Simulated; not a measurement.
System: rocksalt MgSe, space group Fm-3m, 2 atoms in the primitive cell, in a cell relaxed beforehand; cubic a = 5.472 Å. Here all lengths are changed by ±0.5 %, and the atoms are carried along without relaxing. r2SCAN, all-electron LAPW, no spin polarisation, no spin-orbit coupling, 8×8×8 k mesh, fixed occupations.

Unstrained, the conduction levels that are followed lie 2.48 eV (X), 3.44 eV (Γ) and 4.52 eV (L) above the valence top at Γ.

How will the band edges respond?

For each 1 % of strain: −53 meV at X, −215 meV at Γ and −42 meV at L. Over dlnV = 3 % that gives deformation potentials of −1.8 eV at X, −7.2 eV at Γ and −1.4 eV at L, against the valence top.

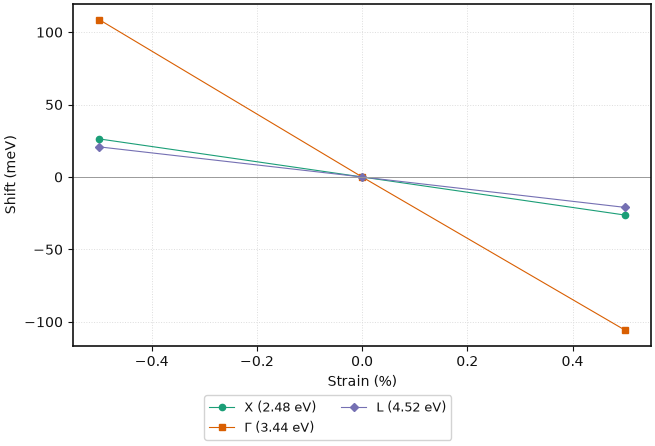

Shifts of the lowest conduction level at the points named, against the centre of the valence top at Γ (unstrained energies in the legend).

Spin-orbit coupling is left out, which matters for Se. LDA, GGA and most meta-GGA functionals understate gaps.

Run times: 3 timed runs behind this (inputs of 2 atoms) took 5.9 to 6 s of wall time each, on one thread of Intel Xeon Platinum 8488C (Sapphire Rapids). The hosts were shared, so the times are rough. The program was a development build.
